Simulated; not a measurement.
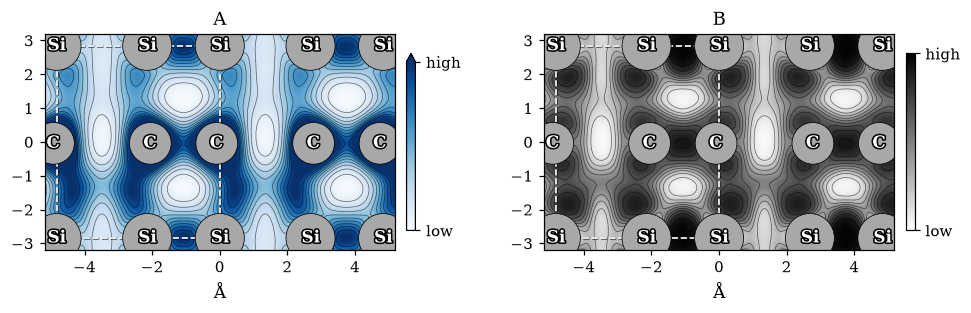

SiC3: 2 fields on the (101) plane of the conventional cell, with unlabelled colour scales. Grey discs cover the atomic cores.

Space group Pmm2; a cell that goes back to a database of computed crystals (as listed there, or changed since), not necessarily the ambient phase.

The calculation used an electronic-structure code, DFT r2SCAN, scalar-relativistic, plane waves, PAW.

> Which field does each panel show? The fields are: electron localisation function and valence pseudo-density.

Panel A: valence pseudo-density. Panel B: electron localisation function. From the grid: Si–Si (2.15 Å): ρ is about 0.84 e/Å³ halfway; the ELF peaks at about 1 between the atoms, as expected for a shared electron pair.

The r2SCAN cell relaxation behind this (8 atoms in its input) needed 8 min on one thread of Intel Xeon at 2.5 GHz (Skylake/Cascade Lake), with a peak memory of 0.56 GiB. The host was shared, so the time is rough. The program was a development build.
